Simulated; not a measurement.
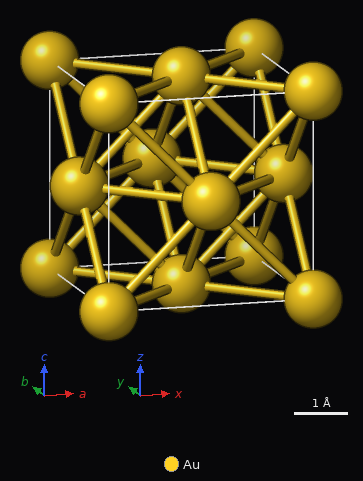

Solid Au (Fm-3m): the cell is strained equally along x and y and separately along z, with the atoms kept at their fractional coordinates. x, y and z are the Cartesian axes of the input. The picture shows the reference cell. The picture is a ball-and-stick view of the conventional cell (4 times the calculation's cell), seen slightly off an axis. Lengths and directions refer to the drawn axes.

All numbers below come from DFT PBE, scalar-relativistic, plane waves, PAW. (plane-wave cutoff 420 eV; k-point mesh 20 × 20 × 20; occupations gaussian; smearing width 0.15 eV; no spin polarisation). Energies (free energies at the smearing named) are counted from the cell as listed in its source, which wasn't relaxed.

```xyz
1
Lattice="0.0000 2.0455 2.0455 2.0455 0.0000 2.0455 2.0455 2.0455 0.0000" Properties=species:S:1:pos:R:3 pbc="T T T"
Au    0.0000    0.0000    0.0000
```

Q: Give the energy at each point on a grid with rows −0.030, −0.015, 0.000, 0.015, 0.030 and columns −0.030, −0.015, 0.000, 0.015, 0.030 (strain along x and y; strain along z).

A: Rows: strain along x and y; columns: strain along z; values in meV/atom.

|  | −0.030 | −0.015 | 0.000 | 0.015 | 0.030 |
| --- | --- | --- | --- | --- | --- |
| −0.030 | 165.3 | 124.5 | 90.6 | 63.1 | 41.5 |
| −0.015 | 89.1 | 58.8 | 34.8 | 16.4 | 3.2 |
| 0.000 | 36.0 | 15.3 | 0.0 | −10.3 | −16.0 |
| 0.015 | 2.8 | −9.4 | −16.8 | −19.9 | −18.9 |
| 0.030 | −13.3 | −18.0 | −18.4 | −15.0 | −8.2 |

In pairs of (strain along x and y; strain along z): the lowest computed point lies at (0.015, 0.015) (−19.9 meV/atom), the highest at (−0.030, −0.030) (165.3 meV/atom). The valley is tilted: raising the in-plane strain is made harder by raising the strain along z. Over the ranges scanned the energy rises more along the first axis, the in-plane strain. The pressure runs from −5.0 GPa at (0.030, 0.030) to 29.5 GPa at (−0.030, −0.030).

Timing: 24 of the runs behind this (PBE single point) took 2.8 to 10 s of wall time each (median 7.5 s), on one thread of Arm Neoverse V1. Launch command: `dft run input.yaml --threads 1 --pin off --max-ram 2560MiB --backend cpu --events-out ev --progress --plain --runs-dir out`. The hosts were shared, so the times are rough. The program was a development build.
